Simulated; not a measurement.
Molecular dynamics of EuCd$_{2}$P$_{2}$ (part 1 of 7)

EuCd$_{2}$P$_{2}$ (disordered cell, 15 atoms in the cell), computed with DFT PBE, scalar-relativistic, plane waves, PAW, spin-polarised.

The structure derives from a Materials Project entry. It belongs to a series of runs on one base structure; here: quench, thermostat set-point from 2760 to 300 K. Figures and captions count atoms from 1; the log counts them from 0 in places.

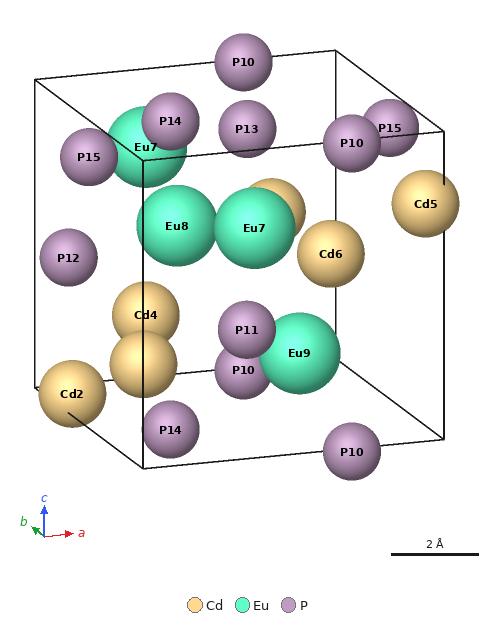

**Figure 1.** The input geometry (spheres-only view of the cell of the calculation, seen slightly off an axis; atoms are numbered from 1 in the order of the input). An atom can appear more than once, as a periodic image.

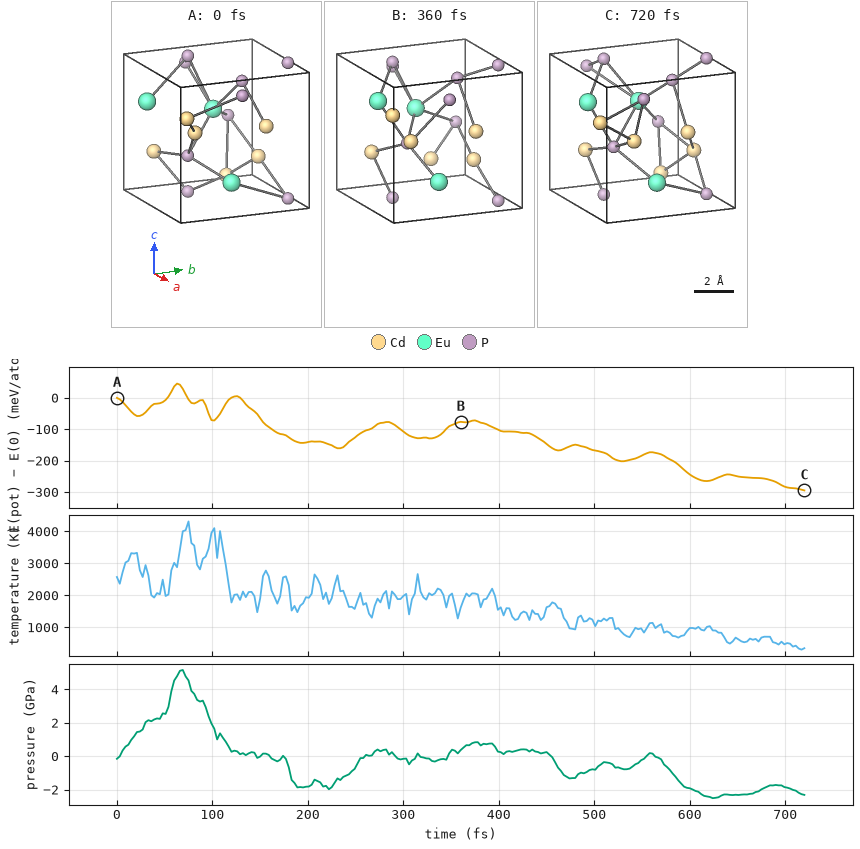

**Figure 2.** Frames of the molecular dynamics (ball-and-stick, simulation cell, seen slightly off an axis) above the curves, on which the letters mark them. The trajectory kept here has 241 frames over 720 fs. The temperature starts at 2576 K, ranges from 305 to 4313 K and averages 1084 K over the second half. The potential energy ends 294.6 meV/atom below its first value. With the common drift removed, the root-mean-square displacement is 0.67 Å, and P15 has moved furthest (1.34 Å).

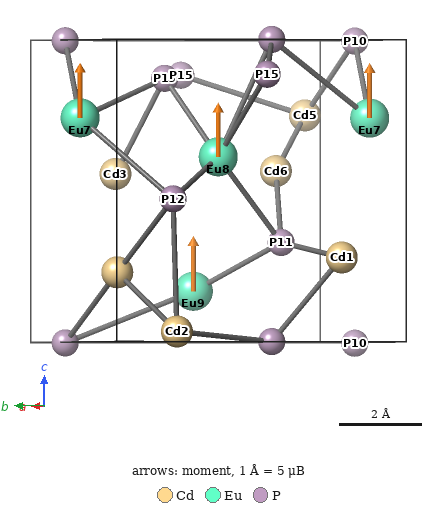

**Figure 3.** Magnetic moments of the sites as orange arrows (ball-and-stick view of the cell of the calculation, seen at an oblique angle; atoms are numbered from 1 in the order of the input); small moments hardly show. The run is collinear, so the axis drawn is arbitrary. Site moments: Eu9 (6.76 μB); Eu7 (6.74 μB); Eu8 (6.61 μB). They are counted near the atoms and needn't add up to the moment of the cell.

The input that produced these results follows, with the program's output.

## Input
```yaml
crystal:
  lattice:
    - [7.3845801617, 0.0, 0.0]
    - [0.0, 7.3845801617, 0.0]
    - [0.0, 0.0, 7.3845801617]
  atoms:
    - { symbol: Cd, position: [0.0740274688, 0.2012360103, 0.2793119951] }
    - { symbol: Cd, position: [0.0461127237, 0.7786476093, 0.0337072554] }
    - { symbol: Cd, position: [0.7137073371, 0.7920834175, 0.557090586] }
    - { symbol: Cd, position: [0.333391632, 0.8990841634, 0.2302910435] }
    - { symbol: Cd, position: [0.9618172008, 0.0643281295, 0.7525063016] }
    - { symbol: Cd, position: [0.7103888401, 0.2391733541, 0.5673441193] }
    - { symbol: Eu, position: [0.3764600583, 0.0147009818, 0.7416179326], spin: 7.45 }
    - { symbol: Eu, position: [0.3142276792, 0.5562903204, 0.6127872299], spin: 7.45 }
    - { symbol: Eu, position: [0.7096533811, 0.5243409577, 0.1691032996], spin: 7.45 }
    - { symbol: P, position: [0.6850090212, 0.97428926, 0.9977417191] }
    - { symbol: P, position: [0.4525209397, 0.2976973914, 0.3299761517] }
    - { symbol: P, position: [0.0393069349, 0.7941977856, 0.4727048322] }
    - { symbol: P, position: [0.5848565367, 0.6606545766, 0.8733645394] }
    - { symbol: P, position: [0.2341816799, 0.3951728061, 0.0012497214] }
    - { symbol: P, position: [0.9947200645, 0.482460429, 0.8851020416] }
basis:
  ecutwfc: 420
kpoints:
  mp_grid: { grid: [1, 1, 1] }
hamiltonian:
  xc: pbe
scf:
  occupations: { method: gaussian, width: 0.1 }
  lower_state_search: "off"
  convergence: { dr2_threshold: 1.0e-06 }
output:
  forces: true
  stress: true
  eigenvalues: true
  populations: true
magnetization:
  spin_polarized: true
md:
  timestep: 3.0
  n_steps: 240
  ensemble: nvt_langevin
  friction: 0.04
  temperature: 2760
  initial_velocities: maxwell_boltzmann
  seed: 989750
  temperature_schedule: [{ n_steps: 240, end_temperature: 300 }]
```

Launched with:
```bash
dft run input.yaml --threads 8 --pin off --max-ram 14336MiB --backend cpu --events-out ev --progress --plain --runs-dir out
```

## Log
```
Warning: md: disabling space-group detection — thermal motion breaks the input geometry's symmetry, so no spatial operation reduces the k-mesh or symmetrises the density; time reversal is kept, so that k and −k are solved as one point where they differ and the mesh holds both, and exact exchange and, on two spinor components, a DFT+U term hold to it where the run has them: on two components no moment then forms, and a state that bears one, which a typed moment (crystal.atoms[].spin; refused beside efield: under a hybrid functional) reaches, can lie lower, under hf by electronvolts; crystal.symmetry.detect: false (a key that needs symmetry detection or time reversal refuses this as the deck is read) with time_reversal: false beside it drops time reversal too
Warning: scf.convergence.dr2_threshold = 1e-6 eV is looser than this run's default, which is 1e-7 eV or tighter. The error in the forces grows as the threshold's square root, so leave the key out unless less accurate forces are enough
Warning: output.stress: scf.convergence.dr2_threshold = 1e-6 eV is looser than the 1.5e-9 eV advised for a printed stress (1e-10 eV for each atom of the cell: 15). What an SCF threshold leaves in a stress goes as its square root, and in the free energy as the threshold itself, and one threshold admits the most on a small cell: of the crystals measured, under no hybrid functional and no lock of the moments, on runs that ended without the residual-converged pass, on stresses that held no estimate of that error, the worst erred by over 100 MPa in a component at 1e-7 eV an atom and by under 5 at 1e-10. Set scf.convergence.dr2_threshold to 1.5e-9 eV or tighter. The threshold is an SCF's pass mark: one that does not reach it within its budget of iterations ends unconverged, or closes short of it on a stop that the run arms, and scf.convergence.dr2_threshold's page says what that costs each kind of run
Eu: projections on atomic orbitals take those of the free atom [Kr 4d10] 4f7 5s2 5p6 5d0 6s2, of charge +0.00 (hamiltonian.pseudopotentials.projection_atoms); the dataset's partial waves leave at most 1.0e-3 of an orbital's norm unspanned inside its sphere
Engine: dft, aarch64-unknown-linux-gnu
Pseudopotentials: kind: paw
Pseudopotential: Cd, paw, valence charge 20, recommended cutoff 420 eV (normal), Cd.paw
Pseudopotential: Eu, paw, valence charge 17, recommended cutoff 420 eV (normal), Eu.paw
Pseudopotential: P, paw, valence charge 5, recommended cutoff 420 eV (normal), P.paw
Functional definition: PBE
  parameter kappa = 0.804
  parameter beta = 0.06672455060314922
  exchange = pbe_x(kappa = kappa, mu = beta*pi^2/3)
  correlation = pbe_c(beta = beta)
Crystal: 15 atoms, lattice volume = 402.696 Å³
Basis set: ecut = 420 eV, 7881 PW (Γ), exchange–correlation on 100×100×100 points (8 copies of the dense FFT grid, shifted against one another)
Bands: 135, of which v1, the nominal top of the filled ones, is band 101 counted from 1 (100 counted from 0)
Symmetry: 1 space group operations
k-points: 1
Non-local potential: Cd, projectors of the file, l = 0: 3, l = 1: 2, l = 2: 2, l = 3: 1
Non-local potential: Eu, projectors of the file, l = 0: 3, l = 1: 2, l = 2: 2, l = 3: 3
Non-local potential: P, projectors of the file, l = 0: 2, l = 1: 2, l = 2: 2
PAW form: soft (Blöchl's): semilocal exchange-correlation on the pseudo side does not see the compensation charge
PAW one-centre angular grid: Cd, 590 points (default); XC on 64 Gauss nodes
PAW one-centre angular grid: Eu, 590 points (default); XC on 64 Gauss nodes
PAW one-centre angular grid: P, 110 points (default); XC on 64 Gauss nodes
Initial density: superposition of atomic densities (chi_scale 0.1, normalization cell)
Starting moments: Σ|m| = 22.35 μB on 3 of 15 sites
Initial wavefunctions: pseudopotential atomic-orbital guess
Functional: x = pbe(κ = 0.804, μ = 0.2195149727645171), c = pbe(β = 0.06672455060314922)
```

The PBE dynamics run behind this (15 atoms in its input) needed 11 min on 8 threads of Arm Neoverse V1, with a peak memory of 0.73 GiB. The host was shared, so the time is rough. The program was a development build.
